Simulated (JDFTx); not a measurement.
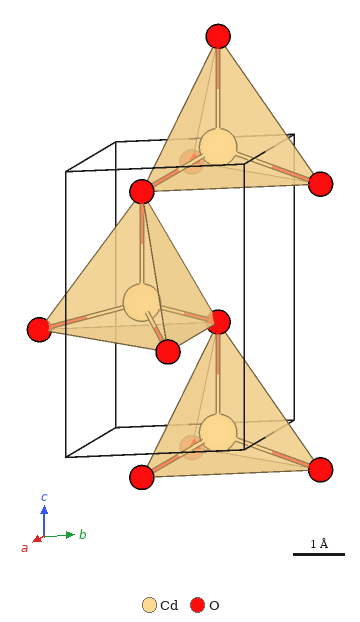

Figure 1. The starting structure (polyhedral view of the cell of the calculation, seen slightly off an axis; polyhedra are completed across the faces of the cell).

**CdO: geometry relaxation (part 1 of 4)**

CdO (P6₃mc, 4 atoms in the cell), computed with Kohn-Sham DFT of a periodic cell, PBE, SG15-PBE-1.2, no spin polarisation (JDFTx 1.7.0 (patched build)).

The structure derives from a Materials Project entry.

Log:
```
*************** JDFTx 1.7.0 (patched build) ***************

Input parsed successfully to the following command list (including defaults):
[... the input with its defaults ...]

---------- Setting up symmetries ----------

Found 24 point-group symmetries of the bravais lattice
Found 12 space-group symmetries with basis
Applied RMS atom displacement 3.8873e-10 bohrs to make symmetries exact.

---------- Initializing the Grid ----------
R =
[      6.88596     -3.44298            0  ]
[            0      5.96342            0  ]
[            0            0      10.8253  ]
unit cell volume = 444.528
G =
[   0.912463   0.526811         -0  ]
[          0    1.05362          0  ]
[          0         -0   0.580418  ]
Minimum fftbox size, Smin = [  64  64  100  ]
Chosen fftbox size, S = [  64  64  100  ]

---------- Initializing tighter grid for wavefunction operations ----------
R =
[      6.88596     -3.44298            0  ]
[            0      5.96342            0  ]
[            0            0      10.8253  ]
unit cell volume = 444.528
G =
[   0.912463   0.526811         -0  ]
[          0    1.05362          0  ]
[          0         -0   0.580418  ]
Minimum fftbox size, Smin = [  44  44  72  ]
Chosen fftbox size, S = [  48  48  72  ]

---------- Exchange Correlation functional ----------
Initalized PBE GGA exchange.
Initalized PBE GGA correlation.

---------- Setting up pseudopotentials ----------
Width of ionic core gaussian charges (only for fluid interactions / plotting) set to 0

Reading pseudopotential file 'pseudo/Cd.upf':
  'Cd' pseudopotential, 'PBE' functional
  Generated using ONCVPSP code by D. R. Hamann
  20 valence electrons, 0 orbitals, 6 projectors, 602 radial grid points, with lMax = 2
  Core radius for overlap checks: 2.66 bohrs.

Reading pseudopotential file 'pseudo/O.upf':
  'O' pseudopotential, 'PBE' functional
  Generated using ONCVPSP code by D. R. Hamann
  6 valence electrons, 0 orbitals, 4 projectors, 602 radial grid points, with lMax = 1
  Core radius for overlap checks: 1.29 bohrs.

Initialized 2 species with 4 total atoms.

Folded 1 k-points by 2x2x1 to 4 k-points.

---------- Setting up k-points, bands, fillings ----------
Reduced to 2 k-points under symmetry.
Computing the number of bands and number of electrons
Calculating initial fillings.
nElectrons:  52.000000   nBands: 34   nStates: 2

----- Setting up reduced wavefunction bases (one per k-point) -----
average nbasis = 7481.750 , ideal nbasis = 7506.687

---------- Setting up ewald sum ----------
Optimum gaussian width for ewald sums = 2.416573 bohr.
Real space sum over 1089 unit cells with max indices [  5  5  4  ]
Reciprocal space sum over 2873 terms with max indices [  6  6  8  ]

---------- Allocating electronic variables ----------
Initializing wave functions:  (No orbitals for LCAO)  bandwidth-limited random numbers

--------- Lattice Minimization ---------

Setting the auxilliary hamiltonian equal to the subspace hamiltonian.

-------- Electronic minimization -----------
Will mix electronic density at each iteration.
	FillingsUpdate:  mu: +1.740176503  nElectrons: 52.000000
	FillingsUpdate:  mu: -0.312582921  nElectrons: 52.000000
SCF: Cycle:  0   F: -327.073751517978053   dF: -1.267e+02   |Residual|: 5.041e+00   |deigs|: 3.472e+00
	FillingsUpdate:  mu: -0.498904433  nElectrons: 52.000000
SCF: Cycle:  1   F: -328.339378615321380   dF: -1.266e+00   |Residual|: 5.072e+00   |deigs|: 6.633e-01
	FillingsUpdate:  mu: -0.378985643  nElectrons: 52.000000
SCF: Cycle:  2   F: -333.401797666270284   dF: -5.062e+00   |Residual|: 3.918e+00   |deigs|: 8.856e-01
	FillingsUpdate:  mu: +0.372044576  nElectrons: 52.000000
SCF: Cycle:  3   F: -332.025940685566127   dF: +1.376e+00   |Residual|: 2.552e+00   |deigs|: 7.963e-01
	FillingsUpdate:  mu: +0.629132846  nElectrons: 52.000000
SCF: Cycle:  4   F: -337.527495287542763   dF: -5.502e+00   |Residual|: 2.920e+00   |deigs|: 1.194e+00
	FillingsUpdate:  mu: +0.374514513  nElectrons: 52.000000
SCF: Cycle:  5   F: -341.961443387759914   dF: -4.434e+00   |Residual|: 1.333e+00   |deigs|: 2.443e-01
	FillingsUpdate:  mu: +0.415969872  nElectrons: 52.000000
SCF: Cycle:  6   F: -341.653211920195020   dF: +3.082e-01   |Residual|: 1.359e+00   |deigs|: 5.683e-02
	FillingsUpdate:  mu: +0.319550968  nElectrons: 52.000000
SCF: Cycle:  7   F: -342.375095519125523   dF: -7.219e-01   |Residual|: 6.520e-01   |deigs|: 1.938e-01
	FillingsUpdate:  mu: +0.295225449  nElectrons: 52.000000
SCF: Cycle:  8   F: -342.200307825393054   dF: +1.748e-01   |Residual|: 1.032e+00   |deigs|: 1.323e-01
	FillingsUpdate:  mu: +0.321903318  nElectrons: 52.000000
SCF: Cycle:  9   F: -342.577801280563790   dF: -3.775e-01   |Residual|: 6.016e-01   |deigs|: 2.919e-02
	FillingsUpdate:  mu: +0.331146606  nElectrons: 52.000000
SCF: Cycle: 10   F: -342.672161108386319   dF: -9.436e-02   |Residual|: 4.369e-01   |deigs|: 1.376e-02
	FillingsUpdate:  mu: +0.371746405  nElectrons: 52.000000
SCF: Cycle: 11   F: -342.801266060630326   dF: -1.291e-01   |Residual|: 7.864e-02   |deigs|: 8.985e-02
	FillingsUpdate:  mu: +0.368904157  nElectrons: 52.000000
SCF: Cycle: 12   F: -342.805794363616087   dF: -4.528e-03   |Residual|: 6.247e-02   |deigs|: 3.003e-03
	FillingsUpdate:  mu: +0.366160708  nElectrons: 52.000000
SCF: Cycle: 13   F: -342.807724151462992   dF: -1.930e-03   |Residual|: 5.016e-02   |deigs|: 1.978e-03
	FillingsUpdate:  mu: +0.356212840  nElectrons: 52.000000
SCF: Cycle: 14   F: -342.810365067503426   dF: -2.641e-03   |Residual|: 3.075e-02   |deigs|: 5.276e-03
	FillingsUpdate:  mu: +0.358612306  nElectrons: 52.000000
SCF: Cycle: 15   F: -342.811537041022575   dF: -1.172e-03   |Residual|: 1.291e-02   |deigs|: 2.896e-03
	FillingsUpdate:  mu: +0.361141771  nElectrons: 52.000000
SCF: Cycle: 16   F: -342.811708803791419   dF: -1.718e-04   |Residual|: 6.738e-03   |deigs|: 2.007e-03
	FillingsUpdate:  mu: +0.360386109  nElectrons: 52.000000
SCF: Cycle: 17   F: -342.811776875578516   dF: -6.807e-05   |Residual|: 1.279e-03   |deigs|: 5.102e-04
	FillingsUpdate:  mu: +0.360159399  nElectrons: 52.000000
SCF: Cycle: 18   F: -342.811779073300613   dF: -2.198e-06   |Residual|: 3.001e-04   |deigs|: 2.900e-04
	FillingsUpdate:  mu: +0.360197131  nElectrons: 52.000000
SCF: Cycle: 19   F: -342.811779201484399   dF: -1.282e-07   |Residual|: 9.955e-05   |deigs|: 3.028e-05
	FillingsUpdate:  mu: +0.360190922  nElectrons: 52.000000
SCF: Cycle: 20   F: -342.811779224006841   dF: -2.252e-08   |Residual|: 4.523e-05   |deigs|: 4.260e-06
	FillingsUpdate:  mu: +0.360191331  nElectrons: 52.000000
SCF: Cycle: 21   F: -342.811779228713192   dF: -4.706e-09   |Residual|: 3.375e-05   |deigs|: 9.999e-07
	FillingsUpdate:  mu: +0.360190364  nElectrons: 52.000000
SCF: Cycle: 22   F: -342.811779230230684   dF: -1.517e-09   |Residual|: 2.082e-05   |deigs|: 1.141e-06
	FillingsUpdate:  mu: +0.360189071  nElectrons: 52.000000
SCF: Cycle: 23   F: -342.811779231172693   dF: -9.420e-10   |Residual|: 9.950e-06   |deigs|: 7.482e-07
	FillingsUpdate:  mu: +0.360188446  nElectrons: 52.000000
SCF: Cycle: 24   F: -342.811779231401545   dF: -2.289e-10   |Residual|: 5.521e-06   |deigs|: 3.827e-07
SCF: Converged (|Delta E|<1.000000e-09 for 2 iters).

Setting wave functions to eigenvectors of Hamiltonian
# Lattice vectors:
R =
[      6.88596     -3.44298            0  ]
[            0      5.96342            0  ]
[            0            0      10.8253  ]
unit cell volume = 444.528

# Strain tensor in Cartesian coordinates:
[            0            0            0  ]
[            0            0            0  ]
[            0            0            0  ]

# Stress tensor in Cartesian coordinates [Eh/a0^3]:
[ -0.000126225            0            0  ]
[            0 -0.000126225            0  ]
[            0            0  0.000111653  ]

# Ionic positions in cartesian coordinates:
ion Cd  -0.000000000066667   3.975612501800000  10.810795546999998 1
ion Cd   3.442981422066666   1.987806250900000   5.398153059799998 1
ion O  -0.000000000066667   3.975612501800000   4.181141614099999 1
ion O   3.442981422066666   1.987806250900000   9.593784101299999 1

# Forces in Cartesian coordinates:
force Cd   0.000000000000000  -0.000000000000000   0.000870417250299 1
force Cd   0.000000000000000   0.000000000000000   0.000870417250299 1
force O   0.000000000000000  -0.000000000000000  -0.000931829768050 1
force O  -0.000000000000000  -0.000000000000000  -0.000931829768050 1

# Energy components:
   Eewald =     -227.6526121212704936
       EH =       94.7476819427261745
     Eloc =     -255.9803840966179962
      Enl =      -36.3598172341128674
      Exc =      -34.7431886003782893
       KE =      117.1784641849938851
-------------------------------------
     Etot =     -342.8098559246595869
       TS =        0.0019233067419670
-------------------------------------
        F =     -342.8117792314015446

LatticeMinimize: Iter:   0  F: -342.811779231401545  |grad|_K:  1.240e-02

-------- Electronic minimization -----------
Will mix electronic density at each iteration.
	FillingsUpdate:  mu: +0.360188446  nElectrons: 52.000000
	FillingsUpdate:  mu: +0.359050297  nElectrons: 52.000000
SCF: Cycle:  0   F: -342.811764133253632   dF: -4.499e-04   |Residual|: 1.588e-02   |deigs|: 1.537e-05
	FillingsUpdate:  mu: +0.359703818  nElectrons: 52.000000
SCF: Cycle:  1   F: -342.811892007458312   dF: -1.279e-04   |Residual|: 6.102e-03   |deigs|: 1.209e-03
	FillingsUpdate:  mu: +0.359072008  nElectrons: 52.000000
SCF: Cycle:  2   F: -342.811905932029788   dF: -1.392e-05   |Residual|: 3.964e-03   |deigs|: 6.936e-04
	FillingsUpdate:  mu: +0.359485496  nElectrons: 52.000000
SCF: Cycle:  3   F: -342.811928366159066   dF: -2.243e-05   |Residual|: 1.082e-03   |deigs|: 2.308e-04
	FillingsUpdate:  mu: +0.359455748  nElectrons: 52.000000
SCF: Cycle:  4   F: -342.811928638852862   dF: -2.727e-07   |Residual|: 1.914e-04   |deigs|: 1.058e-04
	FillingsUpdate:  mu: +0.359456295  nElectrons: 52.000000
SCF: Cycle:  5   F: -342.811928685882208   dF: -4.703e-08   |Residual|: 9.688e-05   |deigs|: 1.955e-05
	FillingsUpdate:  mu: +0.359452163  nElectrons: 52.000000
SCF: Cycle:  6   F: -342.811928692946935   dF: -7.065e-09   |Residual|: 3.537e-05   |deigs|: 5.041e-06
	FillingsUpdate:  mu: +0.359454939  nElectrons: 52.000000
SCF: Cycle:  7   F: -342.811928695114432   dF: -2.167e-09   |Residual|: 1.293e-05   |deigs|: 4.462e-06
	FillingsUpdate:  mu: +0.359455319  nElectrons: 52.000000
SCF: Cycle:  8   F: -342.811928695439065   dF: -3.246e-10   |Residual|: 6.418e-06   |deigs|: 2.888e-06
	FillingsUpdate:  mu: +0.359455431  nElectrons: 52.000000
SCF: Cycle:  9   F: -342.811928695510119   dF: -7.105e-11   |Residual|: 3.458e-06   |deigs|: 4.861e-07
SCF: Converged (|Delta E|<1.000000e-09 for 2 iters).

Setting wave functions to eigenvectors of Hamiltonian
LatticeMinimize: 	Wolfe criterion not satisfied: alpha: 1  (E-E0)/|gdotd0|: -0.972764  gdotd/gdotd0: 0.946248 (taking cubic step)

-------- Electronic minimization -----------
Will mix electronic density at each iteration.
	FillingsUpdate:  mu: +0.359455431  nElectrons: 52.000000
	FillingsUpdate:  mu: +0.357195041  nElectrons: 52.000000
SCF: Cycle:  0   F: -342.811548526574597   dF: -1.801e-03   |Residual|: 3.159e-02   |deigs|: 6.148e-05
	FillingsUpdate:  mu: +0.358527539  nElectrons: 52.000000
SCF: Cycle:  1   F: -342.812054255992223   dF: -5.057e-04   |Residual|: 1.232e-02   |deigs|: 2.431e-03
	FillingsUpdate:  mu: +0.357215150  nElectrons: 52.000000
SCF: Cycle:  2   F: -342.812096899569667   dF: -4.264e-05   |Residual|: 8.590e-03   |deigs|: 1.387e-03
	FillingsUpdate:  mu: +0.358071934  nElectrons: 52.000000
SCF: Cycle:  3   F: -342.812202032856646   dF: -1.051e-04   |Residual|: 2.302e-03   |deigs|: 4.832e-04
	FillingsUpdate:  mu: +0.357967711  nElectrons: 52.000000
SCF: Cycle:  4   F: -342.812202349474717   dF: -3.166e-07   |Residual|: 1.015e-03   |deigs|: 2.716e-04
	FillingsUpdate:  mu: +0.358003450  nElectrons: 52.000000
SCF: Cycle:  5   F: -342.812203078589107   dF: -7.291e-07   |Residual|: 2.405e-04   |deigs|: 9.912e-05
	FillingsUpdate:  mu: +0.358003549  nElectrons: 52.000000
SCF: Cycle:  6   F: -342.812203134127117   dF: -5.554e-08   |Residual|: 1.311e-04   |deigs|: 2.312e-05
	FillingsUpdate:  mu: +0.358006073  nElectrons: 52.000000
SCF: Cycle:  7   F: -342.812203146124432   dF: -1.200e-08   |Residual|: 3.507e-05   |deigs|: 1.689e-05
	FillingsUpdate:  mu: +0.358006987  nElectrons: 52.000000
SCF: Cycle:  8   F: -342.812203147833941   dF: -1.710e-09   |Residual|: 2.488e-05   |deigs|: 1.773e-06
	FillingsUpdate:  mu: +0.358007223  nElectrons: 52.000000
SCF: Cycle:  9   F: -342.812203148297442   dF: -4.635e-10   |Residual|: 1.613e-05   |deigs|: 5.963e-06
	FillingsUpdate:  mu: +0.358006902  nElectrons: 52.000000
SCF: Cycle: 10   F: -342.812203148495030   dF: -1.976e-10   |Residual|: 5.314e-06   |deigs|: 6.015e-07
SCF: Converged (|Delta E|<1.000000e-09 for 2 iters).

Setting wave functions to eigenvectors of Hamiltonian
# Lattice vectors:
R =
[      6.90588     -3.45294            0  ]
[ -3.34139e-13      5.98066            0  ]
[            0            0      10.7976  ]
unit cell volume = 445.961

# Strain tensor in Cartesian coordinates:
[   0.00289188 -4.86136e-14            0  ]
[ -4.85247e-14   0.00289188            0  ]
[            0            0  -0.00255492  ]

# Stress tensor in Cartesian coordinates [Eh/a0^3]:
[  -0.00010487            0            0  ]
[            0  -0.00010487            0  ]
[            0            0   0.00010343  ]

# Ionic positions in cartesian coordinates:
ion Cd  -0.000000000067053   3.987109481069530  10.785872817484943 1
ion Cd   3.452938098180133   1.993554740534598   5.387059203087716 1
ion O  -0.000000000067053   3.987109481069530   4.167761131725794 1
ion O   3.452938098180133   1.993554740534598   9.566574746123019 1

# Forces in Cartesian coordinates:
force Cd   0.000000000000000   0.000000000000000  -0.000116645015101 1
force Cd  -0.000000000000000  -0.000000000000000  -0.000116645015101 1
force O   0.000000000000000   0.000000000000000   0.000052597975075 1
force O  -0.000000000000000  -0.000000000000000   0.000052597975075 1

# Energy components:
   Eewald =     -227.3964464200250575
       EH =       94.9096084883346407
     Eloc =     -256.3924751805137134
      Enl =      -36.3575344149638227
      Exc =      -34.7398738510514917
       KE =      117.1664732833992986
-------------------------------------
     Etot =     -342.8102480948201674
       TS =        0.0019550536748574
-------------------------------------
        F =     -342.8122031484950298

LatticeMinimize: Iter:   1  F: -342.812203148495030  |grad|_K:  1.057e-02  alpha:  3.000e+00  linmin: -6.631e-01

-------- Electronic minimization -----------
Will mix electronic density at each iteration.
	FillingsUpdate:  mu: +0.358006902  nElectrons: 52.000000
	FillingsUpdate:  mu: +0.349320885  nElectrons: 52.000000
SCF: Cycle:  0   F: -342.808839481387849   dF: -3.295e-02   |Residual|: 1.082e-01   |deigs|: 8.425e-04
	FillingsUpdate:  mu: +0.354214708  nElectrons: 52.000000
SCF: Cycle:  1   F: -342.811510675828060   dF: -2.671e-03   |Residual|: 4.960e-02   |deigs|: 9.539e-03
	FillingsUpdate:  mu: +0.349354040  nElectrons: 52.000000
[... 11 further cycles ...]
SCF: Cycle: 13   F: -342.813168202265160   dF: -5.844e-11   |Residual|: 5.543e-06   |deigs|: 2.013e-06
	FillingsUpdate:  mu: +0.352371233  nElectrons: 52.000000
SCF: Cycle: 14   F: -342.813168202284942   dF: -1.978e-11   |Residual|: 9.404e-07   |deigs|: 1.234e-06
SCF: Converged (|Delta E|<1.000000e-09 for 2 iters).

Setting wave functions to eigenvectors of Hamiltonian
# Lattice vectors:
R =
[      6.96502     -3.48251            0  ]
[ -1.33456e-12      6.03189            0  ]
[            0            0       10.706  ]
unit cell volume = 449.781

# Strain tensor in Cartesian coordinates:
[    0.0114814 -1.93844e-13            0  ]
[ -1.93809e-13    0.0114814            0  ]
[            0            0    -0.011023  ]

# Stress tensor in Cartesian coordinates [Eh/a0^3]:
[ -5.18489e-05            0            0  ]
[            0 -5.18489e-05            0  ]
[            0            0  8.61947e-05  ]

# Ionic positions in cartesian coordinates:
ion Cd  -0.000000000068203   4.021258254728859  10.692977298581274 1
ion Cd   3.482511803675020   2.010629127363762   5.339998130793400 1
ion O  -0.000000000068203   4.021258254728859   4.133704400410428 1
ion O   3.482511803675020   2.010629127363762   9.486683568198302 1

# Forces in Cartesian coordinates:
force Cd   0.000000000000000   0.000000000000000  -0.002322925605411 1
force Cd   0.000000000000000   0.000000000000000  -0.002322925605411 1
force O  -0.000000000000000  -0.000000000000000   0.002274283429842 1
force O  -0.000000000000000  -0.000000000000000   0.002274283429842 1

# Energy components:
   Eewald =     -226.6995550504397272
       EH =       95.3573750549968935
     Eloc =     -257.5212793370865256
      Enl =      -36.3526964591574355
      Exc =      -34.7314900314011794
       KE =      117.1364888196542466
```

The PBE cell relaxation behind this (4 atoms in its input) took 6.4 min of wall time on one thread of Arm Neoverse V2. Command: `jdftx -c 1 -i CdO.in -o CdO.out`. The host was shared with other jobs.
